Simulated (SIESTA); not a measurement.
## A series of single points on MgSe

System: MgSe (P6₃mc, 4 atoms in the cell).
Method: Kohn-Sham DFT of a periodic cell, LDA, PseudoDojo 0.4 standard, converted to PSML, no spin polarisation (SIESTA 5.4.2).

The 7 runs differ only in the geometry, by an even scaling of the cell at fixed fractional positions. The structure derives from a Materials Project entry.

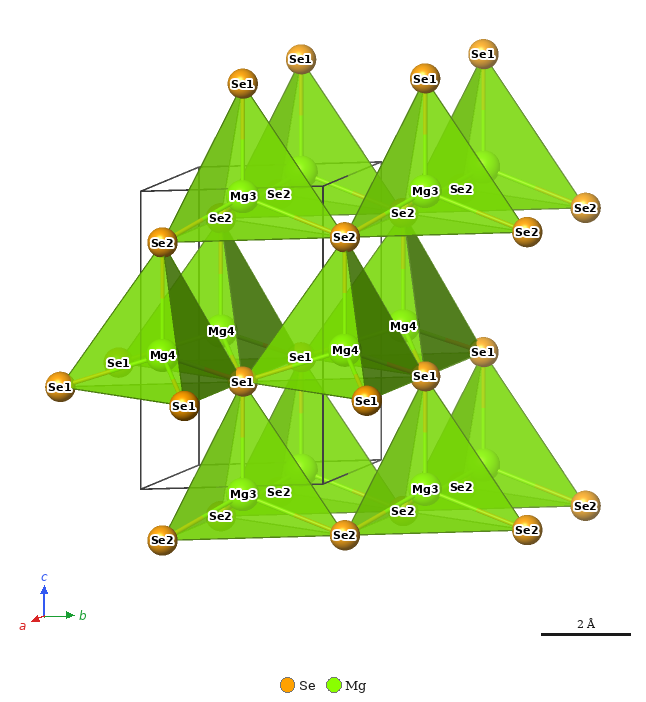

Figure 1. The structure of run 4 (polyhedral view of the cell of the calculation, repeated 2 × 2 × 1, seen slightly off an axis; polyhedra are completed across the faces of the cell; atoms are numbered from 1 in the order of the input). An atom can appear more than once, as a periodic image.

**Input of run 4**
```
SystemName                      MgSe
SystemLabel                     MgSe
NumberOfSpecies                 2
NumberOfAtoms                   4
%block ChemicalSpeciesLabel
  1  34 Se
  2  12 Mg
%endblock ChemicalSpeciesLabel

LatticeConstant                 1.0 Ang
%block LatticeVectors
     4.2214672133     0.0000000000     0.0000000000
    -2.1107336067     3.6558978480     0.0000000000
     0.0000000000     0.0000000000     6.8167178300
%endblock LatticeVectors
AtomicCoordinatesFormat         Fractional
%block AtomicCoordinatesAndAtomicSpecies
     0.3333333333     0.6666666667     0.3766877600  1  Se
     0.6666666667     0.3333333333     0.8766877600  1  Se
     0.3333333333     0.6666666667     0.9983122400  2  Mg
     0.6666666667     0.3333333333     0.4983122400  2  Mg
%endblock AtomicCoordinatesAndAtomicSpecies

%block kgrid.MonkhorstPack
    7   0   0  0.0
    0   7   0  0.0
    0   0   4  0.0
%endblock kgrid.MonkhorstPack
XC.Functional                   LDA
XC.Authors                      PW92
PAO.BasisSize                   DZP
PAO.EnergyShift                 0.003 Ry
Mesh.Cutoff                     800 Ry
OccupationFunction              FD
ElectronicTemperature           0.05 eV
MaxSCFIterations                120
SCF.MustConverge                false
SCF.Mixer.Method                Pulay
SCF.Mixer.Weight                0.25
SCF.Mixer.History               8
SCF.DM.Tolerance                5.0e-05
SCF.H.Tolerance                 1.0e-03 eV
WriteForces                     true
Charge.Mulliken                 end
%block PAO.Basis
  Se 4
  n=4 0 2
    5.129 0.000
  n=4 1 2
    6.695 0.000
  n=3 2 2
    2.657 0.000
  n=4 2 1
    6.695
  Mg 4
  n=2 0 2
    2.614 0.000
  n=3 0 2
    8.196 0.000
  n=2 1 2
    2.949 0.000
  n=3 1 1
    8.196
%endblock PAO.Basis
```

Command:
```bash
siesta MgSe.fdf > MgSe.out 2>&1
```

Lattice vectors (Å) and fractional positions of run 4:
```
   4.221467    0.000000    0.000000
  -2.110734    3.655898    0.000000
   0.000000    0.000000    6.816718
Se  0.333333  0.666667  0.376688
Se  0.666667  0.333333  0.876688
Mg  0.333333  0.666667  0.998312
Mg  0.666667  0.333333  0.498312
```

Run 2 differs from it as follows:
```diff
-     4.2214672133     0.0000000000     0.0000000000
-    -2.1107336067     3.6558978480     0.0000000000
-     0.0000000000     0.0000000000     6.8167178300
+     4.1644133651     0.0000000000     0.0000000000
+    -2.0822066826     3.6064877661     0.0000000000
+     0.0000000000     0.0000000000     6.7245887279
```

**Results, with one run withheld**

| run | volume per atom (Å³) | free energy per atom, from the lowest run given (meV) | pressure (GPa) | gap on the mesh (eV) |
| --- | --- | --- | --- | --- |
| 1 | 24.723 | 9.50 | 2.68 | 2.69 |
| 2 | 25.249 | ? | ? | ? |
| 3 | 25.775 | 0.00 | 0.31 | 2.50 |
| 4 | 26.301 | 0.65 | −0.69 | 2.41 |
| 5 | 26.827 | 4.38 | −1.57 | 2.33 |
| 6 | 27.353 | 10.84 | −2.35 | 2.25 |
| 7 | 27.879 | 19.74 | −3.05 | 2.17 |

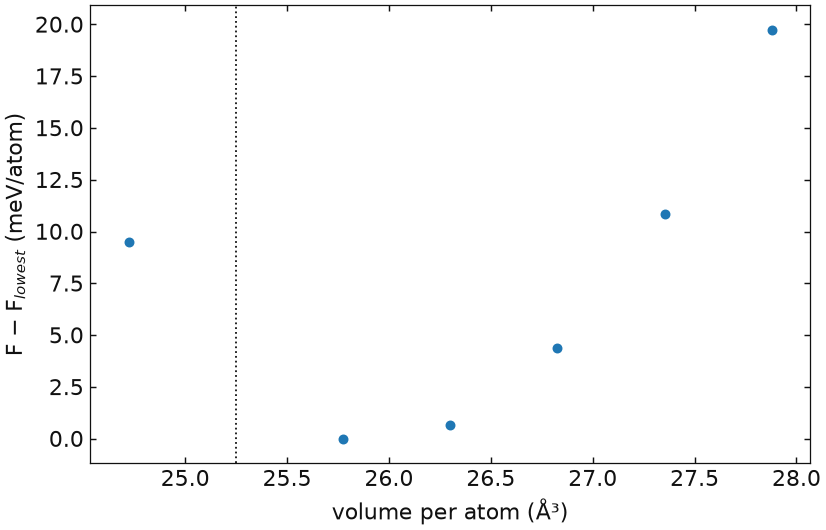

Figure 2. Free energy per atom of the runs given; the dotted line marks run 2.

Estimate the energy of run 2 from the others.

A cubic polynomial in V^(−2/3) (the Birch–Murnaghan form), fitted to the 6 runs given, misses them by under 0.01 meV per atom. With x = V^(−2/3) − 0.11267 Å⁻², it reads F = 1.3607 − 2046.2 x + 6.8957e+05 x² + 2.3518e+06 x³ (meV per atom). At run 2 it gives 2.81 meV per atom, and the run itself gives 2.81. The slope of the fit gives a pressure −dF/dV of 1.42 GPa there, and the run prints 1.42 GPa. The fit has its minimum at 25.932 Å³ per atom, where V d²F/dV² gives 50.1 GPa. Cell shape and fractional positions are held, so this is the stiffness under even scaling; the relaxed bulk modulus wasn't computed. The gap on the mesh goes, without turning, from 2.69 eV in run 1 to 2.17 eV in run 7; run 2 has 2.59 eV. These are gaps of this functional on this mesh, which can miss the band edges; they aren't the measured gap.

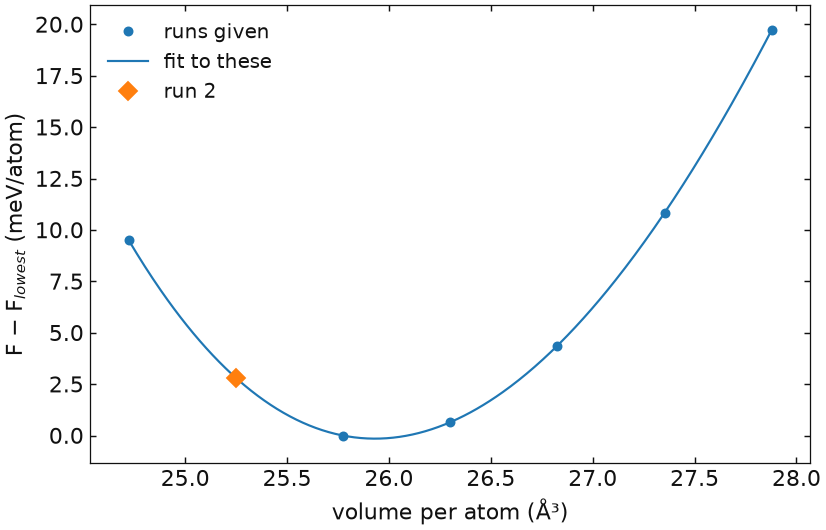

Figure 3. The fit and the withheld run.

**Some lines of the output (run 2)**
```
[...]
outcell: Cell volume (Ang**3)        :    100.9960
stepf: Fermi-Dirac step function
siesta: Etot    =     -9823.268354
siesta: FreeEng =     -9823.268354
        iscf     Eharris(eV)        E_KS(eV)     FreeEng(eV)     dDmax    Ef(eV) dHmax(eV)
siesta: E_KS(eV) =            -9823.9950
siesta: E_KS - E_eggbox =     -9823.9950
siesta: Etot    =     -9823.995028
siesta: FreeEng =     -9823.995028
siesta:         Fermi =      -4.853790
siesta: Cell volume =        100.995965 Ang**3
    Orbital volume contribution        =           3.429492 eV
```

Notes: Points of doubt noted for this run: mulliken charges of long orbitals. With a small basis of atomic orbitals these values can differ much from converged plane-wave results.

Cost: 7 timed runs behind this (LDA single point; inputs of 4 atoms) took 27 to 34 s of wall time each (median 30 s), on one thread of Arm Neoverse V2. Launch command of the longest: `siesta < MgSe.fdf > MgSe.out 2>&1`. The hosts were shared with other jobs, which can slow a run.
